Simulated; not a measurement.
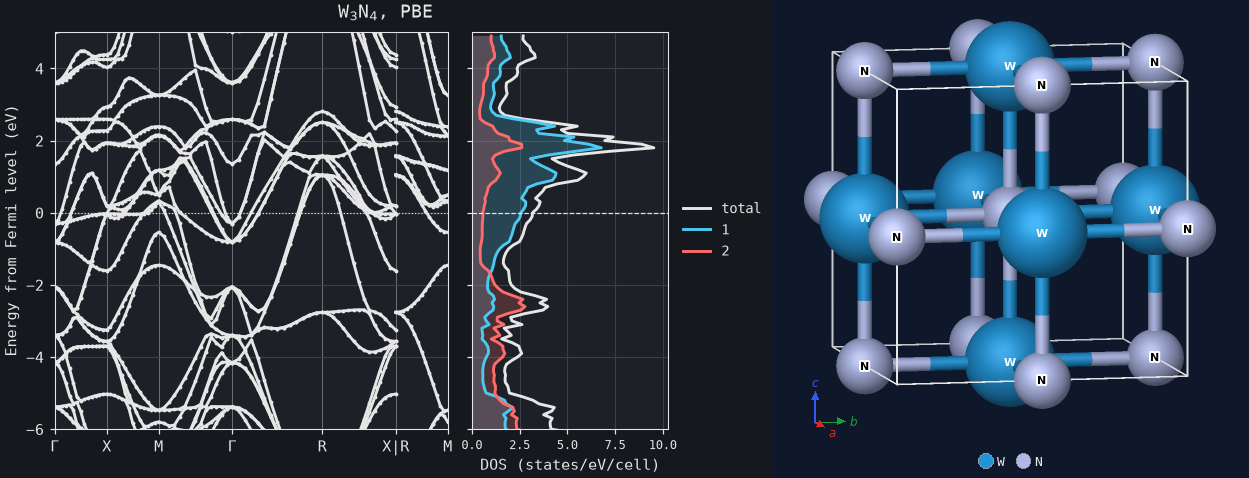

Band structure and density of states, beside the structure. Energies are counted from the Fermi level. The partial curves are projected on Löwdin-orthogonalised atomic shells.

Structure: W3N4, space group Pm-3m (No. 221), 7 atoms in the cell.

DFT PBE, scalar-relativistic, plane waves, PAW, no spin polarisation, 8×8×8 k mesh, Gaussian smearing of 0.1 eV.

**The numbered curves are projections. Which is which? The candidates: N, W.**

1 is W; 2 is N.

**Is there a gap at the Fermi level?**

A metal: 8 bands cross the Fermi level along this path.

Spin-orbit coupling is left out, which matters for W.

Run time: the PBE single point behind this (7 atoms in its input) needed 38 s of wall time on 2 threads of Arm Neoverse V2, with a peak memory of 0.44 GiB. The host was shared, and the program was a development build.
